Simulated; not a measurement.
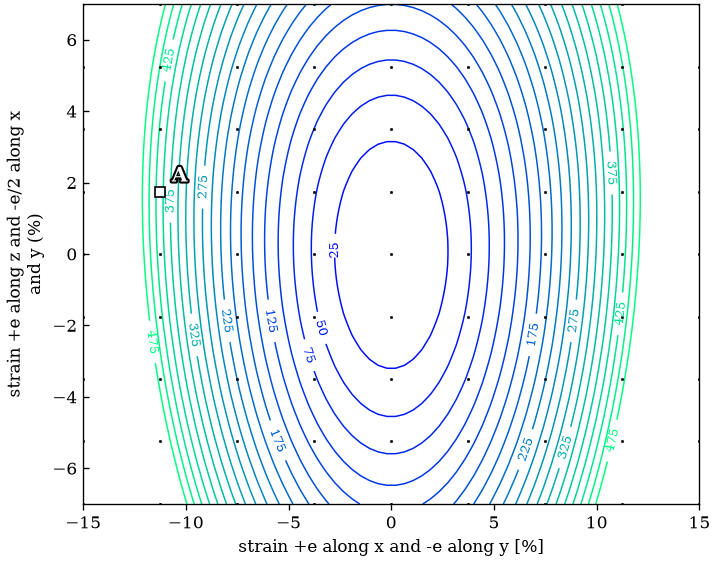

C (Fd-3m, No. 227; 2 atoms in the cell). The energy is mapped over two homogeneous strains (x, y and z along the cube axes). The first coordinate is: strain +e along x and -e along y; the second: strain +e along z and -e/2 along x and y. Nothing is relaxed (symmetry fixes all fractional coordinates). Grid: 9 × 9 points; 45 points were computed and 36 follow by symmetry. Points are written as (first, second). Energies: meV/atom, counted from the lowest grid point. The band gap closes in part of the range. Computed with an electronic-structure code, DFT PBE, scalar-relativistic, plane waves, PAW. Settings: cutoff 520 eV, k-mesh 12×12×12, gaussian smearing 0.05 eV, no spin polarisation.

The picture shows contour lines labelled in meV/atom (none above 475), dots at the grid points, the point A. Between grid points the surface is interpolated.

> Which way does the force act at A, and how strong is it?

A, at (−11.25 %, 1.75 %), is not a stationary point. The computed force is 71 meV/atom for each 1 % towards larger values of the first coordinate and 2.1 meV/atom for each 1 % towards smaller values of the second coordinate.

PAW datasets: the set soft_1.

Cost: the run behind this (2 atoms in its input) took 1.9 min of wall time on one thread of Arm Neoverse V1. Command: `dft run input.yaml --threads 1 --pin off --max-ram 2048MiB --backend cpu --events-out ev --progress --plain --runs-dir out`. The host was shared, and the program was a development build.
